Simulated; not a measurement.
# CoSn: band-structure calculation (part 2 of 3)

Continued. System: CoSn (P6/mmm, 6 atoms in the cell). Method: DFT r2SCAN, scalar-relativistic, plane waves, PAW, spin-polarised; cutoff 500 eV, 6×6×8 k-mesh, Gaussian smearing of 0.05 eV, collinear spins. The structure derives from a Materials Project entry.

Geometry of the input (Å; fractional positions):
```
5.2437  0.0000  0.0000
-2.6219  4.5412  0.0000
0.0000  0.0000  4.1829
Co -0.0000  0.5000  0.0000
Co 0.5000  0.5000  0.0000
Co 0.5000  0.0000  0.0000
Sn 0.6667  0.3333  0.5000
Sn 0.3333  0.6667  0.5000
Sn 0.0000  0.0000  0.0000
```

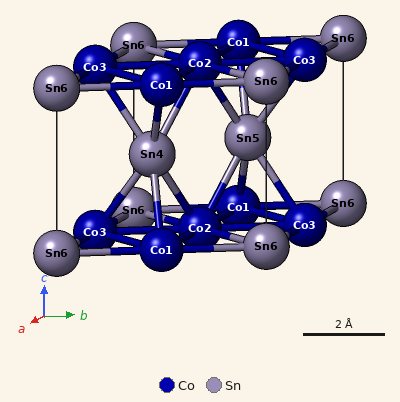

Figure 1. The structure (ball-and-stick view of the cell of the calculation, seen slightly off an axis; atoms are numbered from 1 in the order of the input). An atom can appear more than once, as a periodic image.

Output, continued:
```
SCF iter   1: F=-33487.557511 eV  HF=-33511.377223 eV  |F-HF|=2.38e1  |Δ(HF+E_count)|=         —  Δρ=2.03e-1 (↑5.73e-2 ↓2.03e-1)  dr2=3.08e1  dr2_τ=8.35e-1  dr2_m=1.45e1  M=2.801 μB ∫|m|=3.785 μB  β_m=0.30  ethr=3.10e-3  ⟨swp⟩=6.0  Hψ=22712  notcnv=0  defer=801
preconditioner: auto → Kerker (q_TF=auto, 2.697 Å⁻¹)  [metal: Δε(μ)=0.004 eV  Ē_g=22.504 eV  σ=0.050 eV  W_gap=0.05  n_scr=26 (ndim 8)  ℏωp=30.9 eV  f_vac=0.000  D(μ)=8.37/eV (n_scr^D=94)]
spin=Collinear: Kerker preconditioning applied to the charge; magnetization (m = ρ↑ − ρ↓) channel mixes plain (no charge-response kernel on spin).
SCF iter   2: F=-33508.228410 eV  HF=-33509.724706 eV  |F-HF|=1.50e0  |Δ(HF+E_count)|=    1.65e0  Δρ=7.80e-2 (↑7.80e-2 ↓5.99e-2)  dr2=3.79e0  dr2_τ=2.13e-1  dr2_m=3.82e0  M=3.796 μB ∫|m|=4.662 μB  β_m=0.30  ethr=3.10e-3  ⟨swp⟩=3.0  Hψ=10759  notcnv=0  defer=1590  κ⁻¹=1.0e0(r=1)
SCF iter   3: F=-33507.773042 eV  HF=-33509.883664 eV  |F-HF|=2.11e0  |Δ(HF+E_count)|=   1.59e-1  Δρ=6.97e-2 (↑5.37e-2 ↓6.97e-2)  dr2=4.03e0  dr2_τ=1.22e-1  dr2_m=3.22e0  M=3.233 μB ∫|m|=4.243 μB  β_m=0.30  ethr=3.10e-3  ⟨swp⟩=2.1  Hψ=7025  notcnv=0  defer=1583  κ⁻¹=5.3e-3(r=2)
SCF iter   4: F=-33505.760445 eV  HF=-33509.921764 eV  |F-HF|=4.16e0  |Δ(HF+E_count)|=   3.81e-2  Δρ=5.10e-2 (↑5.10e-2 ↓3.14e-2)  dr2=5.91e0  dr2_τ=6.00e-2  dr2_m=1.44e-1  M=4.535 μB ∫|m|=5.307 μB  β_m=0.30  ethr=3.10e-3  ⟨swp⟩=4.1  Hψ=8182  notcnv=0  defer=1583  κ⁻¹=3.8e-4(r=3)
SCF iter   5: F=-33509.813157 eV  HF=-33509.685732 eV  |F-HF|=1.27e-1  |Δ(HF+E_count)|=   2.36e-1  Δρ=3.21e-2 (↑3.21e-2 ↓2.49e-2)  dr2=1.94e-1  dr2_τ=3.60e-2  dr2_m=7.18e-1  M=3.705 μB ∫|m|=4.619 μB  β_m=0.30  ethr=3.10e-3  ⟨swp⟩=2.2  Hψ=7071  notcnv=0  defer=1564  κ⁻¹=4.9e-5(r=4)
SCF iter   6: F=-33509.726284 eV  HF=-33509.780128 eV  |F-HF|=5.38e-2  |Δ(HF+E_count)|=   9.44e-2  Δρ=3.44e-2 (↑2.12e-2 ↓3.44e-2)  dr2=2.45e-1  dr2_τ=2.53e-2  dr2_m=6.91e-1  M=3.397 μB ∫|m|=4.359 μB  β_m=0.30  ethr=2.08e-4  ⟨swp⟩=2.2  Hψ=6808  notcnv=0  defer=1563  κ⁻¹=3.5e-5(r=5)
SCF iter   7: F=-33509.899302 eV  HF=-33509.833641 eV  |F-HF|=6.57e-2  |Δ(HF+E_count)|=   5.35e-2  Δρ=2.30e-2 (↑2.30e-2 ↓1.74e-2)  dr2=6.45e-2  dr2_τ=1.74e-2  dr2_m=3.63e-1  M=3.456 μB ∫|m|=4.359 μB  β_m=1.00  ethr=2.08e-4  ⟨swp⟩=2.1  Hψ=6187  notcnv=0  defer=1567  κ⁻¹=6.8e-6(r=6)
SCF iter   8: F=-33509.895040 eV  HF=-33509.903792 eV  |F-HF|=8.75e-3  |Δ(HF+E_count)|=   7.02e-2  Δρ=1.17e-2 (↑1.91e-3 ↓1.17e-2)  dr2=1.20e-1  dr2_τ=8.10e-4  dr2_m=3.64e-2  M=3.216 μB ∫|m|=4.171 μB  β_m=0.30  ethr=6.94e-5  ⟨swp⟩=2.3  Hψ=9163  notcnv=0  defer=1577  κ⁻¹=4.9e-6(r=7)
SCF iter   9: F=-33509.782027 eV  HF=-33509.949942 eV  |F-HF|=1.68e-1  |Δ(HF+E_count)|=   4.62e-2  Δρ=1.82e-2 (↑2.49e-3 ↓1.82e-2)  dr2=3.27e-1  dr2_τ=4.07e-3  dr2_m=6.54e-2  M=3.078 μB ∫|m|=4.016 μB  β_m=1.20  ethr=6.94e-5  ⟨swp⟩=2.0  Hψ=5111  notcnv=0  defer=1577
Mixer restart at iter 9: flushing history
spin-set hold released at iteration 9 (site moments contracting): the magnetisation degrees of freedom join the quasi-Newton model from the next iteration; the mixer history was flushed
SCF iter  10: F=-33509.972651 eV  HF=-33509.939812 eV  |F-HF|=3.28e-2  |Δ(HF+E_count)|=   1.01e-2  Δρ=1.96e-3 (↑1.93e-3 ↓1.96e-3)  dr2=1.83e-2  dr2_τ=8.24e-4  dr2_m=3.80e-4  M=3.074 μB ∫|m|=3.962 μB  β_m=1.20  ethr=6.94e-5  ⟨swp⟩=2.0  Hψ=7286  notcnv=0  defer=1577  κ⁻¹=1.0e0(r=1)
SCF iter  11: F=-33509.969268 eV  HF=-33509.966885 eV  |F-HF|=2.38e-3  |Δ(HF+E_count)|=   2.71e-2  Δρ=5.70e-3 (↑1.29e-3 ↓5.70e-3)  dr2=3.82e-2  dr2_τ=7.43e-5  dr2_m=8.59e-3  M=2.999 μB ∫|m|=3.856 μB  β_m=1.20  ethr=1.96e-5  ⟨swp⟩=2.0  Hψ=7071  notcnv=0  defer=1578  κ⁻¹=1.2e-2(r=2)
SCF iter  12: F=-33509.989755 eV  HF=-33509.981189 eV  |F-HF|=8.57e-3  |Δ(HF+E_count)|=   1.43e-2  Δρ=4.18e-3 (↑1.95e-3 ↓4.18e-3)  dr2=1.52e-2  dr2_τ=5.98e-5  dr2_m=7.58e-3  M=2.893 μB ∫|m|=3.718 μB  β_m=1.20  ethr=1.96e-5  ⟨swp⟩=2.0  Hψ=5798  notcnv=0  defer=1578  κ⁻¹=1.3e-3(r=3)
SCF iter  13: F=-33509.997051 eV  HF=-33509.987516 eV  |F-HF|=9.53e-3  |Δ(HF+E_count)|=   6.33e-3  Δρ=3.18e-3 (↑1.60e-3 ↓3.18e-3)  dr2=1.07e-2  dr2_τ=4.40e-5  dr2_m=4.47e-3  M=2.823 μB ∫|m|=3.635 μB  β_m=1.20  ethr=1.63e-5  ⟨swp⟩=1.7  Hψ=4452  notcnv=0  defer=1578  κ⁻¹=2.8e-4(r=4)
SCF iter  14: F=-33510.013535 eV  HF=-33510.005804 eV  |F-HF|=7.73e-3  |Δ(HF+E_count)|=   1.83e-2  Δρ=1.27e-3 (↑1.27e-3 ↓6.32e-4)  dr2=2.72e-3  dr2_τ=2.17e-5  dr2_m=5.43e-4  M=2.640 μB ∫|m|=3.396 μB  β_m=1.20  ethr=1.15e-5  ⟨swp⟩=2.1  Hψ=7109  notcnv=0  defer=1578  κ⁻¹=5.1e-5(r=5)
SCF iter  15: F=-33510.009954 eV  HF=-33510.008535 eV  |F-HF|=1.42e-3  |Δ(HF+E_count)|=   2.73e-3  Δρ=3.40e-3 (↑1.66e-3 ↓3.40e-3)  dr2=8.10e-3  dr2_τ=4.32e-5  dr2_m=5.46e-3  M=2.632 μB ∫|m|=3.398 μB  β_m=1.20  ethr=2.93e-6  ⟨swp⟩=2.0  Hψ=8148  notcnv=0  defer=1582  κ⁻¹=4.6e-5(r=6)
SCF iter  16: F=-33510.013094 eV  HF=-33510.014874 eV  |F-HF|=1.78e-3  |Δ(HF+E_count)|=   6.34e-3  Δρ=4.23e-3 (↑1.37e-3 ↓4.23e-3)  dr2=1.15e-2  dr2_τ=6.30e-5  dr2_m=6.38e-3  M=2.533 μB ∫|m|=3.280 μB  β_m=1.20  ethr=2.93e-6  ⟨swp⟩=2.0  Hψ=7308  notcnv=0  defer=1582  κ⁻¹=3.5e-5(r=7)
SCF iter  17: F=-33510.021023 eV  HF=-33510.022091 eV  |F-HF|=1.07e-3  |Δ(HF+E_count)|=   7.22e-3  Δρ=1.56e-3 (↑7.56e-4 ↓1.56e-3)  dr2=3.82e-3  dr2_τ=9.99e-6  dr2_m=2.58e-4  M=2.409 μB ∫|m|=3.099 μB  β_m=1.20  ethr=2.93e-6  ⟨swp⟩=2.4  Hψ=7724  notcnv=0  defer=1583  κ⁻¹=1.9e-5(r=8)
SCF iter  18: F=-33510.021452 eV  HF=-33510.022328 eV  |F-HF|=8.76e-4  |Δ(HF+E_count)|=   2.36e-4  Δρ=1.54e-3 (↑6.25e-4 ↓1.54e-3)  dr2=3.07e-3  dr2_τ=8.49e-6  dr2_m=4.10e-4  M=2.410 μB ∫|m|=3.096 μB  β_m=1.20  ethr=2.93e-6  ⟨swp⟩=1.0  Hψ=4246  notcnv=0  defer=1583  κ⁻¹=1.1e-4(r=8)
SCF iter  19: F=-33510.023365 eV  HF=-33510.023488 eV  |F-HF|=1.23e-4  |Δ(HF+E_count)|=   1.16e-3  Δρ=7.50e-4 (↑7.50e-4 ↓1.94e-4)  dr2=4.41e-4  dr2_τ=4.00e-6  dr2_m=1.62e-4  M=2.377 μB ∫|m|=3.013 μB  β_m=1.20  ethr=2.93e-6  ⟨swp⟩=2.0  Hψ=5372  notcnv=0  defer=1583  κ⁻¹=4.3e-5(r=8)
SCF iter  20: F=-33510.023352 eV  HF=-33510.023556 eV  |F-HF|=2.04e-4  |Δ(HF+E_count)|=   6.85e-5  Δρ=3.74e-4 (↑3.55e-4 ↓3.74e-4)  dr2=4.56e-4  dr2_τ=1.12e-6  dr2_m=1.04e-5  M=2.382 μB ∫|m|=3.023 μB  β_m=1.20  ethr=4.74e-7  ⟨swp⟩=1.3  Hψ=4377  notcnv=0  defer=1583  κ⁻¹=8.0e-5(r=8)
SCF iter  21: F=-33510.023550 eV  HF=-33510.023491 eV  |F-HF|=5.87e-5  |Δ(HF+E_count)|=   6.47e-5  Δρ=5.01e-4 (↑4.43e-4 ↓5.01e-4)  dr2=6.82e-5  dr2_τ=2.06e-6  dr2_m=1.91e-4  M=2.373 μB ∫|m|=2.996 μB  β_m=1.20  ethr=4.74e-7  ⟨swp⟩=2.0  Hψ=5415  notcnv=0  defer=1583  κ⁻¹=9.5e-5(r=8)
SCF iter  22: F=-33510.023493 eV  HF=-33510.023523 eV  |F-HF|=2.98e-5  |Δ(HF+E_count)|=   3.20e-5  Δρ=8.71e-4 (↑4.53e-4 ↓8.71e-4)  dr2=1.77e-4  dr2_τ=5.27e-6  dr2_m=3.90e-4  M=2.394 μB ∫|m|=3.045 μB  β_m=1.20  ethr=7.33e-8  ⟨swp⟩=2.8  Hψ=7746  notcnv=0  defer=1583  κ⁻¹=7.9e-5(r=8)
SCF iter  23: F=-33510.023655 eV  HF=-33510.023651 eV  |F-HF|=4.16e-6  |Δ(HF+E_count)|=   1.27e-4  Δρ=9.08e-5 (↑6.86e-5 ↓9.08e-5)  dr2=4.45e-6  dr2_τ=1.00e-7  dr2_m=4.30e-6  M=2.385 μB ∫|m|=3.023 μB  β_m=1.20  ethr=7.33e-8  ⟨swp⟩=2.3  Hψ=7509  notcnv=0  defer=1582  κ⁻¹=6.1e-5(r=8)
SCF iter  24: F=-33510.023657 eV  HF=-33510.023654 eV  |F-HF|=2.49e-6  |Δ(HF+E_count)|=   3.80e-6  Δρ=1.78e-4 (↑1.27e-4 ↓1.78e-4)  dr2=5.47e-6  dr2_τ=2.57e-7  dr2_m=2.04e-5  M=2.383 μB ∫|m|=3.018 μB  β_m=1.20  ethr=4.78e-9  ⟨swp⟩=2.3  Hψ=7340  notcnv=0  defer=1590  κ⁻¹=3.6e-5(r=8)
SCF iter  25: F=-33510.023662 eV  HF=-33510.023661 eV  |F-HF|=1.70e-6  |Δ(HF+E_count)|=   6.19e-6  Δρ=4.65e-5 (↑3.39e-5 ↓4.65e-5)  dr2=1.07e-6  dr2_τ=2.12e-8  dr2_m=1.05e-6  M=2.385 μB ∫|m|=3.021 μB  β_m=1.20  ethr=4.78e-9  ⟨swp⟩=2.0  Hψ=6055  notcnv=0  defer=1590  κ⁻¹=1.4e-5(r=8)
SCF iter  26: F=-33510.023664 eV  HF=-33510.023664 eV  |F-HF|=7.28e-7  |Δ(HF+E_count)|=   3.06e-6  Δρ=2.12e-5 (↑1.10e-5 ↓2.12e-5)  dr2=2.90e-7  dr2_τ=6.72e-9  dr2_m=7.01e-8  M=2.385 μB ∫|m|=3.021 μB  β_m=1.20  ethr=1.15e-9  ⟨swp⟩=2.2  Hψ=6429  notcnv=0  defer=1590  κ⁻¹=7.9e-6(r=8)
SCF iter  27: F=-33510.023665 eV  HF=-33510.023665 eV  |F-HF|=4.13e-7  |Δ(HF+E_count)|=   9.89e-7  Δρ=9.73e-6 (↑7.89e-6 ↓9.73e-6)  dr2=6.34e-8  dr2_τ=1.26e-9  dr2_m=1.37e-8  M=2.385 μB ∫|m|=3.022 μB  β_m=1.20  ethr=1.08e-10  ⟨swp⟩=1.6  Hψ=13037  notcnv=0  κ⁻¹=3.7e-6(r=8)
SCF iter  28: F=-33510.023665 eV  HF=-33510.023665 eV  |F-HF|=2.99e-7  |Δ(HF+E_count)|=   4.18e-7  Δρ=6.35e-6 (↑6.32e-6 ↓6.35e-6)  dr2=2.57e-8  dr2_τ=6.49e-10  dr2_m=1.17e-8  M=2.385 μB ∫|m|=3.022 μB  β_m=1.20  ethr=6.82e-11  ⟨swp⟩=3.0  Hψ=9973  notcnv=0  κ⁻¹=2.8e-6(r=8)
SCF iter  29: F=-33510.023666 eV  HF=-33510.023665 eV  |F-HF|=1.95e-7  |Δ(HF+E_count)|=   3.32e-7  Δρ=6.05e-6 (↑4.13e-6 ↓6.05e-6)  dr2=9.56e-9  dr2_τ=3.07e-10  dr2_m=1.60e-8  M=2.385 μB ∫|m|=3.022 μB  β_m=1.20  ethr=2.76e-11  ⟨swp⟩=3.0  Hψ=10761  notcnv=0  κ⁻¹=2.1e-6(r=8)
SCF iter  30: F=-33510.023666 eV  HF=-33510.023666 eV  |F-HF|=1.14e-7  |Δ(HF+E_count)|=   2.15e-7  Δρ=5.02e-6 (↑2.86e-6 ↓5.02e-6)  dr2=7.49e-9  dr2_τ=1.74e-10  dr2_m=9.93e-9  M=2.385 μB ∫|m|=3.022 μB  β_m=1.20  ethr=1.03e-11  ⟨swp⟩=3.0  Hψ=10777  notcnv=0  κ⁻¹=9.5e-7(r=8)
SCF iter  31: F=-33510.023666 eV  HF=-33510.023666 eV  |F-HF|=4.08e-8  |Δ(HF+E_count)|=   1.71e-7  Δρ=2.73e-6 (↑1.69e-6 ↓2.73e-6)  dr2=2.65e-9  dr2_τ=6.44e-11  dr2_m=2.16e-9  M=2.385 μB ∫|m|=3.022 μB  ethr=8.06e-12  ⟨swp⟩=3.0  Hψ=11797  notcnv=0
SCF 2 converged in 31 iterations: F = -33510.023666 eV  dr2 = 2.65e-9
  greatest PAW one-centre occupation: 1.004 electrons in one spin orbital (limit 2), on the Co atom at site 0 (counted from 0), in its partial waves of l = 1
iter 1 solved again at ethr=3.56e-12 eV; its pass at ethr=1.08e-6 eV (dr2=3.31e-9 eV) is discarded
SCF iter   1: F=—  HF=-33510.211333 eV  |F-HF|=—  |Δ(HF+E_count)|=         —  Δρ=1.85e-7 (↑1.85e-7 ↓1.84e-7)  dr2=3.09e-11  dr2_τ=1.71e-11  dr2_m=1.03e-15  M=0.000 μB ∫|m|=0.000 μB  ethr=3.56e-12  ⟨swp⟩=1.5  Hψ=58831  notcnv=0
spin=Collinear: Kerker preconditioning applied to the charge; magnetization (m = ρ↑ − ρ↓) channel mixes plain (no charge-response kernel on spin).
SCF iter   2: F=—  HF=-33510.044416 eV  |F-HF|=—  |Δ(HF+E_count)|=   1.67e-1  Δρ=1.51e-2 (↑1.51e-2 ↓1.41e-2)  dr2=5.88e-1  dr2_τ=1.82e-3  dr2_m=6.51e-3  M=2.489 μB ∫|m|=3.228 μB  ethr=1.08e-6  ⟨swp⟩=1.0  Hψ=25097  notcnv=0
SCF iter   3: F=—  HF=-33510.010912 eV  |F-HF|=—  |Δ(HF+E_count)|=   3.35e-2  Δρ=2.00e-3 (↑2.00e-3 ↓1.37e-3)  dr2=9.46e-3  dr2_τ=6.89e-5  dr2_m=8.19e-4  M=1.993 μB ∫|m|=2.593 μB  ethr=1.55e-6  ⟨swp⟩=1.1  Hψ=15193  notcnv=0
an SCF towards Hund's moment on open shells that bore less, with the run's symmetry operations kept, reached no lower state that the run goes on to. This is no proof of a minimum
WARN: the starting moments were not kept: the SCF closed with an absolute magnetisation of 1.8e-7 μB, where they sum to 0.15 μB in size (3 sites). That is at most 0.1 of that sum. Measured as dr2_m measures the in/out step, that magnetisation stands 5.5e-15 eV from none, at or under the dr2_threshold of 1.0e-7 eV: it is no larger than a step whose dr2_m would equal this threshold. The system may hold no moment; this SCF shows only that its start led to no more than that. This SCF took its magnetisation from a saved state (the deck's checkpoint.read, a session's seed or a resume), or from the single point or search that the run made first, and not from the starting moments. Where the run's atoms have moved since that state, how it is taken is a key of its own (checkpoint.density_extrapolation: follow_atoms, where typed, takes the whole of its magnetisation to them with its atoms, but for some exceptions; the density_extrapolation keyword of a session's seed is the same key). To be rid of a resumed run's state, run its deck in a fresh run directory. To be rid of the state of a single point that the run made first, give starting moments in the input or, where a deck that gives them still makes one, type scf.lower_state_search: off. To try another start, run it without that state.
this state was not tested for a lower state beside it, because the mixer in use, unlike msr1, does not test its closes by its own steps (another_mixer; see scf.mixing.algorithm and scf.lower_state_search)
NSCF: frozen V_eff on 129 k-points
NSCF: frozen V_eff on 84 k-points
SCF converged after 2 iterations
Magnetization: 0.0000 μB (46.5000 up, 46.5000 down)
Absolute magnetization: 0.0000 μB (∫|ρ↑−ρ↓|, with the PAW one-centre terms)
Spin contamination: 0.0000 ħ² per cell (⟨S²⟩ above its minimum at these occupations)
Per-site moments (μB) at R_I (Å): [(2.5652371671990983e-9, 1.064989853910968), (2.5652371754378338e-9, 1.0649898539109681), (2.565237165309201e-9, 1.064989853910968), (-6.486750747239918e-9, 1.064989853910968), (-6.486750747239917e-9, 1.064989853910968), (4.64026972385631e-9, 1.0815230852666708)]
Free energy (F): -33510.211333 eV
Harris-Foulkes:  -33510.211333 eV  (|F-HF|=2.91e-11)
Internal energy: -33510.208296 eV  (E = F + TS)
E sigma→0 (E₀):  -33510.209815 eV
Entropy (-TS):   -0.003037 eV (-0.506 meV/atom)
Fermi energy:    15.040694 eV
--- Per-component energies (eV) ---
  E_band       = -1038.059517
  E_kinetic    = 1936.887055
  E_local      = -13289.230758  (includes V_loc(G=0)·N_el)
  E_nonlocal   = 1289.078249
  E_hartree    = 6308.373360
  E_xc         = -1596.921113
  E_vxc        = -1004.710666  (∫ρ·V_xc dr)
  E_paw        = -17070.577409  (= ΣΔE_a)
  E_vpaw       = -2651.108390  (= ΣTr[D̂ρ^β])
  E_aug_tail   = 0.000108  (compensation charges beyond the density's cutoff)
  E_vtau       = 64.277629  (kinetic-family band-sum trace: ∫τ·v_τ [+ j·A + Jᵃ·Aᵃ] dr)
  E_ewald      = -11089.138128
  E_core_change = 1.320341  (= ΣΔE_core)
  E_smearing   = -0.003037  (= −TS)
  E_closure    = 0.000000  (closes the sum)
  Σ components = -33510.211333   (vs F -33510.211333, Δ=0.00e0)
--- Forces (eV/Å), atoms counted from 1 ---
  atom   1  Co     0.00000000     0.00000000     0.00000000
  atom   2  Co    -0.00000000     0.00000000     0.00000000
  atom   3  Co    -0.00000000     0.00000000     0.00000000
  atom   4  Sn    -0.00000000     0.00000000     0.00000000
  atom   5  Sn     0.00000000     0.00000000     0.00000000
  atom   6  Sn     0.00000000     0.00000000     0.00000000
  max |Σ_I F_I| component: 4.63e-18 eV/Å
--- Stress (GPa, compression-positive) ---
       -0.022517      -0.000000       0.000000
        0.000000      -0.022517       0.000000
        0.000000       0.000000       0.053030
  P = ⅓ Tr σ = 0.0027 GPa (0.027 kbar)
--- Band table (eV; the first three rows and the last of 70) ---
```

Cost: the r2SCAN single point behind this (6 atoms in its input) took 2.9 min on 4 threads of Arm Neoverse V2, with a peak memory of 2.1 GiB. Launch command: `dft run input.yaml --threads 4 --pin off --max-ram 7168MiB --backend cpu --events-out ev --progress --plain --runs-dir out`. The host was shared, and the program was a development build.
